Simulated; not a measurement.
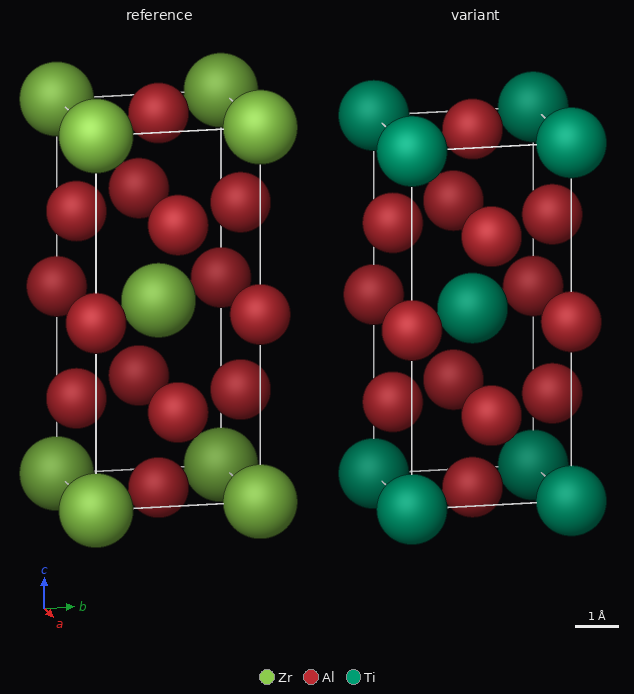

Left: solid ZrAl3 (set up in I4/mmm). Right: the same structure after one change, at the same scale. The picture is a spheres-only view of the conventional cell (2 times the calculation's cell), seen slightly off an axis. Lengths and directions refer to the drawn axes.

All numbers below come from DFT PBEsol, scalar-relativistic, plane waves, PAW. Set-up: plane-wave cutoff 420 eV; k-point mesh 16 × 16 × 16; occupations gaussian; smearing width 0.1 eV; no spin polarisation.

### What was changed?

Every zirconium atom is replaced by titanium, which gives TiAl3. Cell and atoms are relaxed again (to zero pressure within 0.1 GPa, forces under 0.01 eV/Å).

### How do the computed properties respond?

The volume per atom goes from 17.27 to 15.57 Å³. Both are metals. The volume changes by −9.9 %, with a = b 3.930 → 3.816 Å (−2.9 %), c 8.946 → 8.554 Å (−4.4 %). The space group stays I4/mmm (No. 139).

Time and hardware: of two of the runs behind this (PBEsol cell relaxation; inputs of 4 atoms), the shorter took 93 s of wall time and the longer 1.7 min, on one thread of Arm Neoverse V2. The hosts were shared, so the times are rough. The program was a development build.
